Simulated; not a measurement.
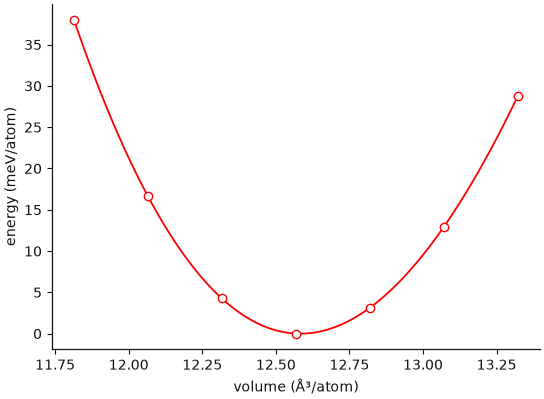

The picture above shows the energy against volume for HfC, space group Fm-3m (No. 225).

Cell as given: a = 3.288 Å, b = 3.288 Å, c = 3.288 Å, α = 60.00°, β = 60.00°, γ = 60.00°; 2 atoms.

Calculation: all-electron LAPW DFT, no spin polarisation; energies at scaled volumes of the given cell, shape and fractions fixed, counted from the fit's minimum, third-order Birch-Murnaghan fit. Level: PBE.

- k mesh: 10×10×10
- occupations: Fermi–Dirac
- smearing width: 0.05 eV
- potentials: all electron LAPW, scalar relativistic
- program settings: basis error eV/atom 0.0005

This calculation gives: equilibrium volume 12.58 Å³/atom and bulk modulus 233 GPa.

Now Hf is replaced by Zr on all its sites, which gives ZrC in the same structure. What happens?

The equilibrium volume rises from 12.58 to 13.05 Å³/atom (+3.7 %) and the bulk modulus falls from 233 to 222 GPa (−4.7 %).

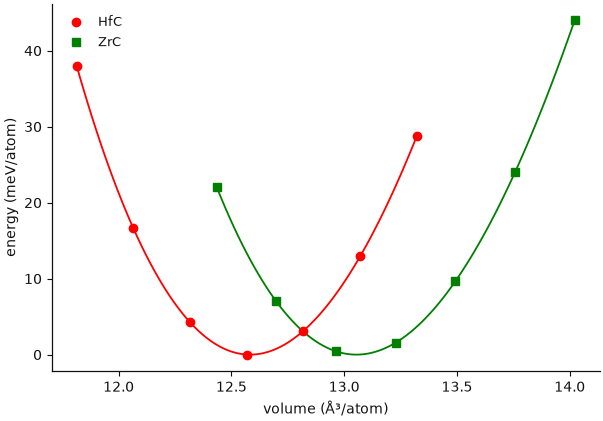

The two results together.

V0 and the bulk modulus come from third-order Birch–Murnaghan fits.

Of two timed runs behind this (PBE equation of state; inputs of 2 atoms), the shorter needed 61 s of wall time and the longer 2.6 min, on one thread of Arm Neoverse N1 or Arm Neoverse V1. The hosts were shared, so the times are rough. The program was a development build.
